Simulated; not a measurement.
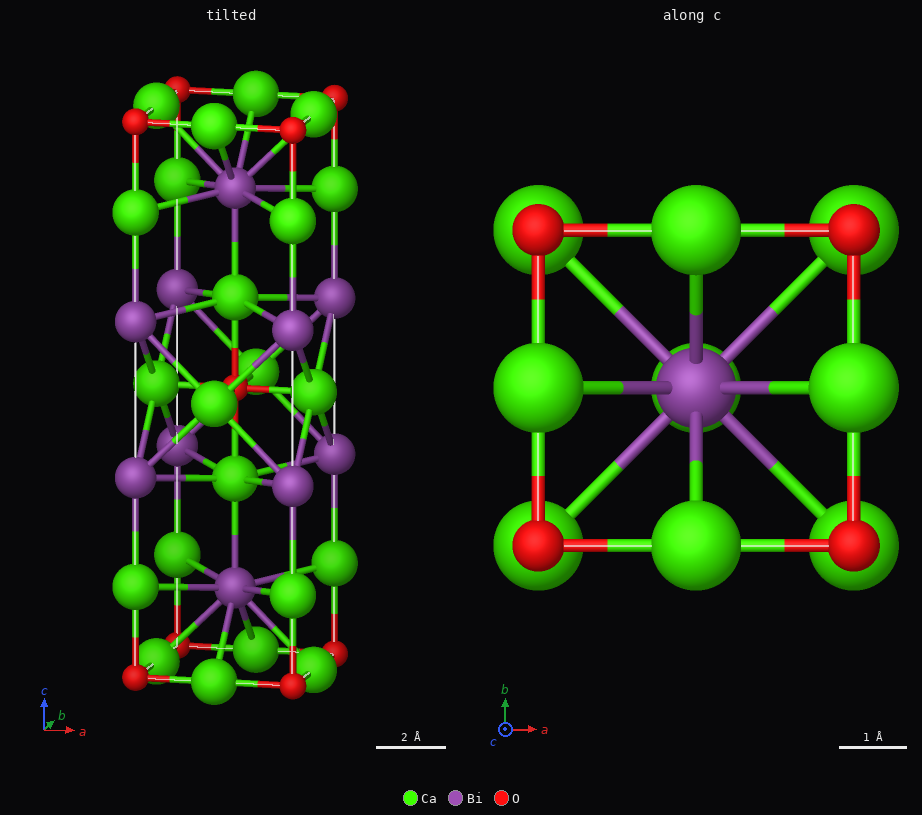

Ball-and-stick representation of a periodic structure, projected slightly off an axis and along the c axis. Lines trace the edges of the conventional unit cell.

Ca4Bi2O, space group I4/mmm (No. 139), a = 4.735 Å, b = 4.735 Å, c = 16.517 Å, α = 90.00°, β = 90.00°, γ = 90.00°. The structure comes from a structure listed in the Materials Project. Earlier steps of the study, as a rule a relaxation of our own, may have changed the cell and positions, so they can lie some per cent off the listed ones. It was the input of a calculation with the program.

This one geometry was computed with an electronic-structure code (DFT, plane waves, PAW) at five levels of theory: PBE0, r2SCAN, HSE06, PBE with spin-orbit coupling and PBE. It was relaxed beforehand with r2SCAN.

**How does the band gap change with the level of theory?**

PBE with spin-orbit coupling: a gap of 0.30 eV, indirect; PBE: a gap of 0.81 eV, indirect; r2SCAN: a gap of 1.19 eV, indirect; HSE06: a gap of 1.46 eV, indirect; PBE0: a gap of 2.08 eV, indirect.

**Collect the results in a table.**

| level | cutoff (eV) | k-mesh of the run's cell | gap (eV) | pressure (GPa) |
| --- | --- | --- | --- | --- |
| PBE0 | 420 | 4×4×4 | 2.08 | 0.2 |
| r2SCAN | 500 | 8×8×8 | 1.19 | 0.0 |
| HSE06 | 420 | 4×4×4 | 1.46 | 0.2 |
| PBE with spin-orbit coupling | 420 | 8×8×8 | 0.30 | 0.8 |
| PBE | 420 | 8×8×8 | 0.81 | 0.9 |

Gaps are taken on the k-mesh, the band path or extra points of each run.

Time and hardware: 5 timed runs behind this (inputs of 7 atoms) took 14 s to 3.1 min of wall time each (median 1.7 min), on 4 threads of Arm Neoverse V1. For example: PBE band structure, 14 s; r2SCAN single point, 20 s; HSE06 single point, 3.1 min; PBE0 single point, 3.1 min. The times give a sense of scale, and aren't a controlled comparison. The hosts were shared, so the times are rough. The program was a development build.
